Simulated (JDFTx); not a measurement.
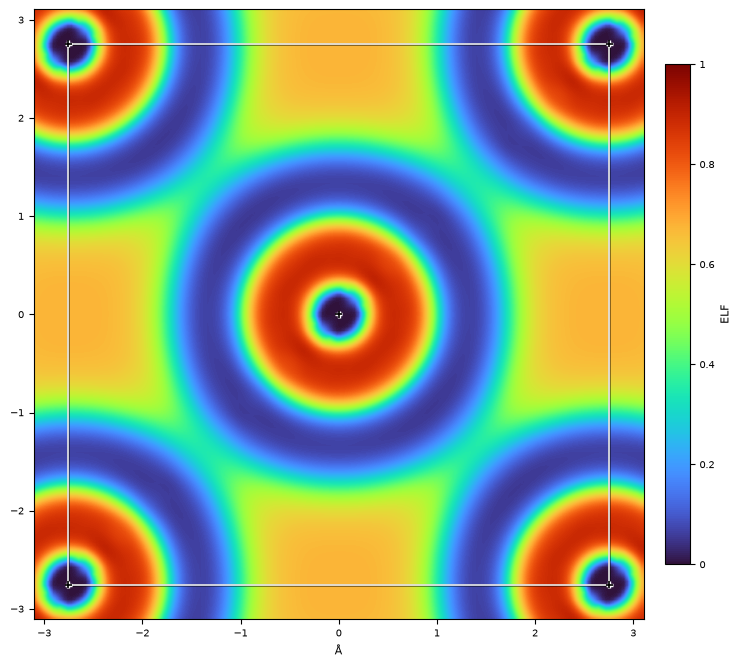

The ELF on a plane through atoms (crosses mark nuclei in the plane).

All numbers below come from Kohn-Sham DFT of a periodic cell, PBE, PseudoDojo-SR-PBE-0.5-standard in JDFTx 1.7.0 (patched build).

Candidates:
A. BN, a = 3.55 Å, b = 3.55 Å, c = 3.55 Å, α = 90.00°, β = 90.00°, γ = 90.00°. Space group F-43m; a cell that goes back to a database of computed crystals (as listed there, or changed since), not necessarily the ambient phase; computed pressure about 25 GPa in this cell.
B. MgO, a = 4.22 Å, b = 4.22 Å, c = 4.22 Å, α = 90.00°, β = 90.00°, γ = 90.00°. Space group Fm-3m; a cell that goes back to a database of computed crystals (as listed there, or changed since), not necessarily the ambient phase; computed pressure about 3 GPa in this cell.
C. Ca, a = 5.51 Å, b = 5.51 Å, c = 5.51 Å, α = 90.00°, β = 90.00°, γ = 90.00°. Space group Fm-3m.

Q: Which system is this?

A: Candidate C: Ca on the (001) plane of the conventional cell, which holds Ca. Ca–Ca (3.90 Å): the ELF is about 0.35 at the midpoint: no shared electron pair shows on this line.

Cost: 3 timed runs behind this (PBE equation of state) took 23 to 38 s of wall time each, on one thread of various Arm Neoverse and Intel Xeon processors. Launch command of the longest: `jdftx -c 1 -i MgO.in -o MgO.out`. The hosts were shared with other jobs, which can slow a run.
